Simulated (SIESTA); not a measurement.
## A series of single points on ZrO2

System: ZrO2 (12 atoms in the cell).
Method: Kohn-Sham DFT of a periodic cell, LDA, PseudoDojo 0.4 standard, converted to PSML, no spin polarisation (SIESTA 5.4.2).

The 7 runs differ only in the geometry, by an even scaling of the cell at fixed fractional positions. The structure derives from an entry of the Crystallography Open Database.

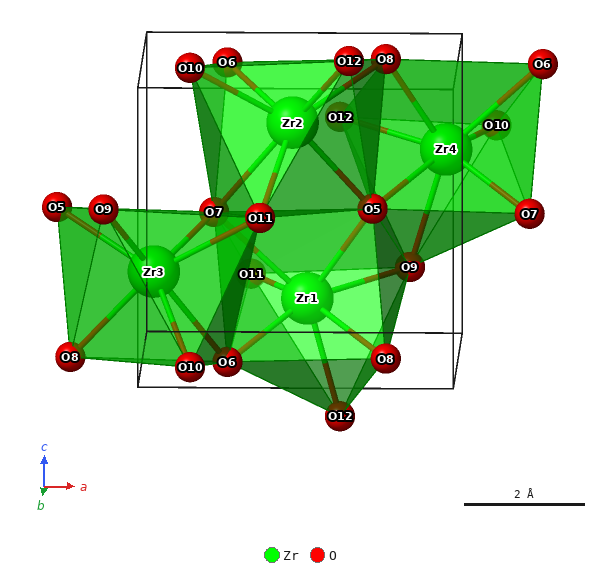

Figure 1. The structure of run 4 (polyhedral view of the cell of the calculation, seen at an oblique angle; polyhedra are completed across the faces of the cell; atoms are numbered from 1 in the order of the input). An atom can appear more than once, as a periodic image.

**Input of run 4**
```
SystemName                      Baddeleyite
SystemLabel                     ZrO2
NumberOfSpecies                 2
NumberOfAtoms                   12
%block ChemicalSpeciesLabel
  1  40 Zr
  2   8 O
%endblock ChemicalSpeciesLabel

LatticeConstant                 1.0 Ang
%block LatticeVectors
     5.2600000000     0.0000000000     0.0000000000
     0.0000000000     5.0680000000     0.0000000000
     0.0000000000     0.0000000000     5.0770000000
%endblock LatticeVectors
AtomicCoordinatesFormat         Fractional
%block AtomicCoordinatesAndAtomicSpecies
     0.5300000000     0.7330000000     0.2500000000  1  Zr
     0.4700000000     0.2670000000     0.7500000000  1  Zr
     0.0300000000     0.2670000000     0.2500000000  1  Zr
     0.9700000000     0.7330000000     0.7500000000  1  Zr
     0.7290000000     0.4630000000     0.5000000000  2  O
     0.2710000000     0.5370000000     0.0000000000  2  O
     0.2290000000     0.5370000000     0.5000000000  2  O
     0.7710000000     0.4630000000     0.0000000000  2  O
     0.8610000000     0.9320000000     0.3940000000  2  O
     0.1390000000     0.0680000000     0.8940000000  2  O
     0.3610000000     0.0680000000     0.3940000000  2  O
     0.6390000000     0.9320000000     0.8940000000  2  O
%endblock AtomicCoordinatesAndAtomicSpecies

%block kgrid.MonkhorstPack
    4   0   0  0.0
    0   4   0  0.0
    0   0   4  0.0
%endblock kgrid.MonkhorstPack
XC.Functional                   LDA
XC.Authors                      PW92
PAO.BasisSize                   DZP
PAO.EnergyShift                 0.003 Ry
Mesh.Cutoff                     800 Ry
OccupationFunction              FD
ElectronicTemperature           0.05 eV
MaxSCFIterations                120
SCF.MustConverge                false
SCF.Mixer.Method                Pulay
SCF.Mixer.Weight                0.25
SCF.Mixer.History               8
SCF.DM.Tolerance                5.0e-05
SCF.H.Tolerance                 1.0e-03 eV
WriteForces                     true
Charge.Mulliken                 end
%block PAO.Basis
  Zr 5
  n=4 0 2
    3.504 0.000
  n=5 0 2
    8.951 0.000
  n=4 1 2
    4.065 0.000
  n=5 1 1
    8.951
  n=4 2 2
    7.326 0.000
%endblock PAO.Basis
```

Command:
```bash
siesta < ZrO2.fdf > ZrO2.out 2>&1
```

Run 6 differs from it as follows:
```diff
-     5.2600000000     0.0000000000     0.0000000000
-     0.0000000000     5.0680000000     0.0000000000
-     0.0000000000     0.0000000000     5.0770000000
+     5.3292184641     0.0000000000     0.0000000000
+     0.0000000000     5.1346918586     0.0000000000
+     0.0000000000     0.0000000000     5.1438102932
```

**Results, with one run withheld**

```csv
run,volume per atom (Å³),"free energy per atom, from the lowest run given (meV)",pressure (GPa),gap on the mesh (eV)
1,10.602,32.61,17.07,3.80
2,10.827,13.28,10.53,3.73
3,11.053,2.70,4.62,3.66
4,11.278,0.00,−0.68,3.59
5,11.504,4.38,−5.45,3.52
6,11.730,?,?,?
7,11.955,31.63,−13.62,3.38
```

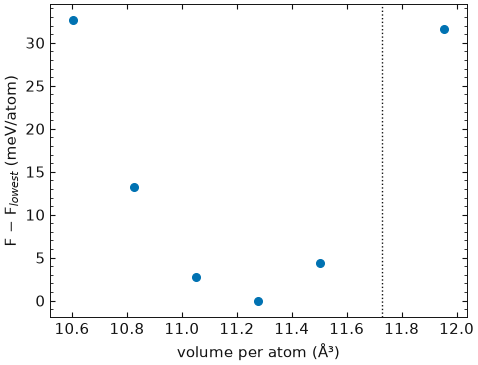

Figure 2. Free energy per atom of the runs given; the dotted line marks run 6.

Fit the runs given and predict run 6.

A cubic polynomial in V^(−2/3) (the Birch–Murnaghan form), fitted to the 6 runs given, misses them by at most 0.01 meV per atom. With x = V^(−2/3) − 0.19990 Å⁻², it reads F = 0.17785 + 708.16 x + 5.0721e+05 x² + 4.0422e+05 x³ (meV per atom). At run 6 it gives 15.18 meV per atom, and the run itself gives 15.13. The slope of the fit gives a pressure −dF/dV of −9.76 GPa there, and the run prints −9.73 GPa. The fit has its minimum at 11.248 Å³ per atom, where V d²F/dV² gives 254 GPa. Cell shape and fractional positions are held, so this is the stiffness under even scaling; the relaxed bulk modulus wasn't computed. The gap on the mesh goes, without turning, from 3.80 eV in run 1 to 3.38 eV in run 7; run 6 has 3.45 eV. These are gaps of this functional on this mesh, which can miss the band edges; they aren't the measured gap.

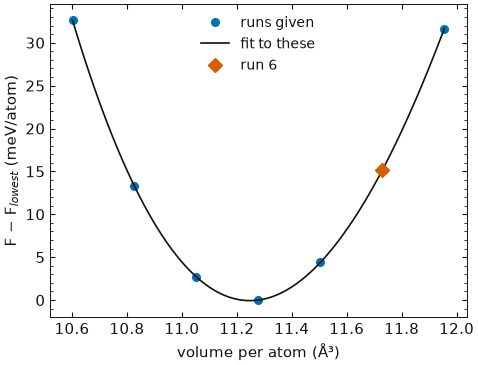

Figure 3. The fit and the withheld run.

**Some lines of the output (run 6)**
```
[...]
outcell: Cell volume (Ang**3)        :    140.7547
stepf: Fermi-Dirac step function
siesta: Etot    =     -9102.523812
siesta: FreeEng =     -9102.523812
        iscf     Eharris(eV)        E_KS(eV)     FreeEng(eV)     dDmax    Ef(eV) dHmax(eV)
siesta: E_KS(eV) =            -9131.3792
siesta: E_KS - E_eggbox =     -9131.3792
siesta: Etot    =     -9131.379169
siesta: FreeEng =     -9131.379169
siesta:         Fermi =      -6.319277
siesta: Cell volume =        140.754683 Ang**3
    Orbital volume contribution        =           9.444204 eV
```

Notes: Points of doubt noted for this run: mulliken charges of long orbitals. With a small basis of atomic orbitals these values can differ much from converged plane-wave results.

Run times: 7 timed runs behind this (LDA single point; inputs of 12 atoms) took 3.5 to 3.9 min of wall time each (median 3.8 min), on one thread of Arm Neoverse V2. The hosts were shared, so the times are rough.
